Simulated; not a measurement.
SiO2

```
CELL_PARAMETERS angstrom
4.15515 0.00000 0.00000
0.00000 4.25197 0.00000
0.00000 0.00000 2.66131
ATOMIC_POSITIONS crystal
Si 0.50000 0.50000 0.50000
Si 0.00000 0.00000 0.00000
O 0.71369 0.67516 0.00000
O 0.21369 0.82484 0.50000
O 0.28631 0.32484 0.00000
O 0.78631 0.17516 0.50000
```

Space group Pnnm; a point of a scan over the structure, not its minimum; a structure from a database of computed crystals, not necessarily the ambient phase; changed on purpose from its base cell (mode 4 frozen in at +0.113 Å, normal strain along y +0.0233); not relaxed (largest force 0.4 eV/Å); computed pressure about −8 GPa in this cell; PAW files of the earlier set (soft_1).

Computed with DFT LDA, scalar-relativistic, plane waves, PAW.

Core electrons are frozen (PAW), and the valence fields are smoothed inside the atomic spheres.

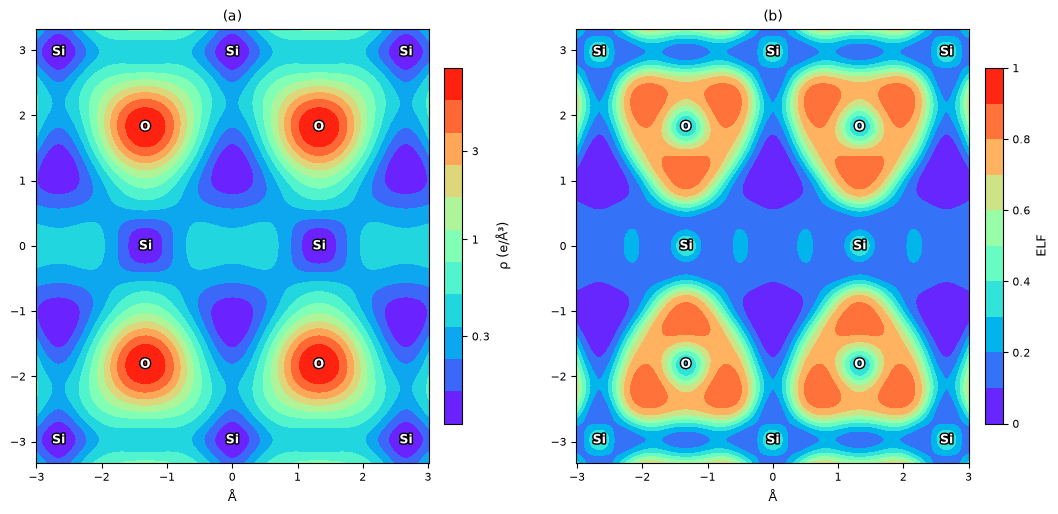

Figure 1. (a) valence electron density; (b) ELF on the (11̄0) plane of the conventional cell.

Q: Describe what can be read from this map.

A:
- Atoms in the plane: Si and O.
- Si–O (1.76 Å): the density is about 0.95 e/Å³ at the midpoint; the ELF peaks at about 0.85 between the atoms.
- Si–O (1.82 Å): ρ is about 0.82 e/Å³ halfway; the ELF peaks at about 0.85 between the atoms.
- Between the atoms the lowest density in this plane is 0.1 e/Å³.

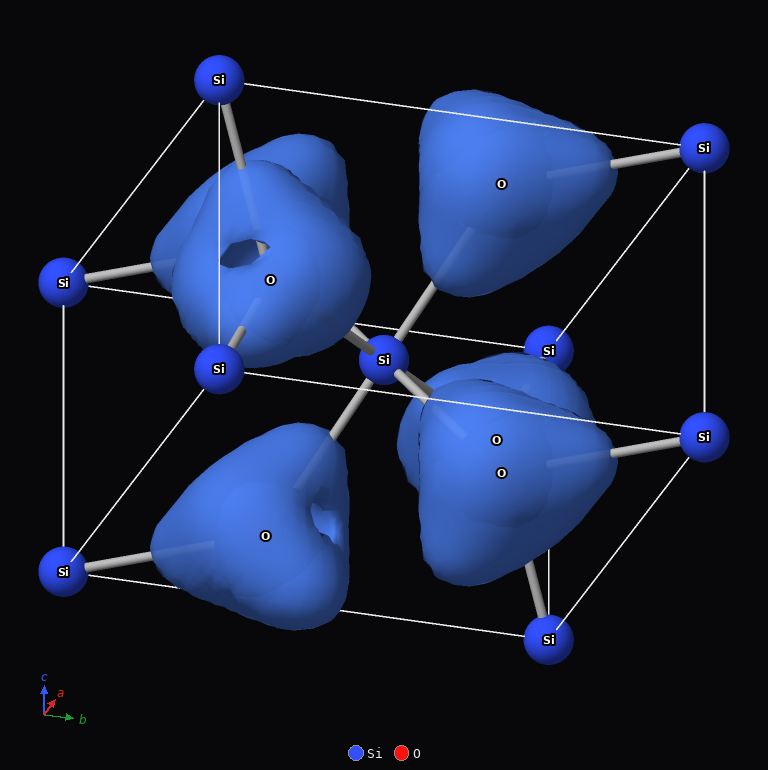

Figure 2. Isosurface of the electron localisation function at 0.75 (blue), seen at an oblique angle. Core shells and regions of very low density are left out. Sticks mark near contacts.

Q: Identify the bonds, lone pairs and shells in this picture.

A: At this value the surface marks out four regions on O in which the atom's valence shell and bonds are merged, counted in one cell of 6 atoms. Regions shared between cells count once.

Q: Does the calculation give a band gap?

A: It is gapped, with a Kohn–Sham gap of 5.6 eV on the k-point mesh (the band edges may lie off the mesh, which would make the gap smaller).

Cost: the LDA single point behind this (6 atoms in its input) needed 7.6 s (wall time) on 2 threads of Arm Neoverse N1, with a peak memory of 0.35 GiB. The command was `dft run input.yaml --threads 2 --pin off --max-ram 4096MiB --backend cpu --events-out ev --progress --plain --runs-dir out`. The host was shared, so the time is rough. The program was a development build.
